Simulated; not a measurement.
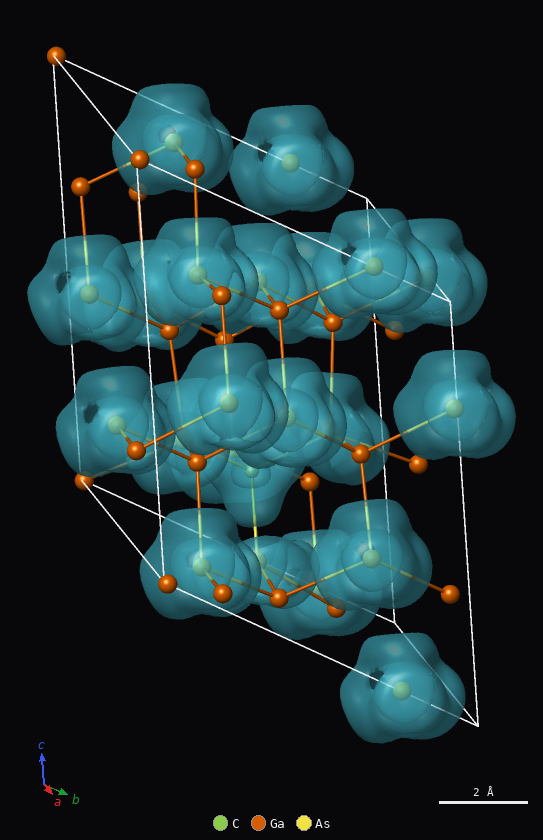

Figure 1: Ga₁₅As₁₆C (cell charge +1, with a compensating background) (cell with a defect). Isosurface of the electron localisation function at 0.6 (cyan), seen slightly off an axis. Only the valence region is drawn (cores and ρ < 0.01 e/Å³ removed). Sticks mark near contacts.

Computed with an electronic-structure code, DFT PBEsol, scalar-relativistic, plane waves, PAW.

In a PAW calculation such maps are meaningful between the atoms, not at the nuclei.

Where are the electrons localised?

The ELF exceeds this value in 16 regions on As in which the atom's valence shell and bonds are merged and one region on C in which the atom's valence shell and bonds are merged, counted in one cell of 32 atoms. Any copies at cell faces, edges or corners count once. Along the contacts the grid gives the following. As–C (2.10 Å): the ELF peaks at about 0.90 between the atoms; a covalent bond. Ga–As (2.44 Å): the ELF peaks at about 0.80 between the atoms: a shared electron pair.

Timing: the PBEsol relaxation behind this (32 atoms in its input) took 40 s on 8 threads of Arm Neoverse V1, with a peak memory of 2.2 GiB. The host was shared, so the time is rough. The program was a development build.
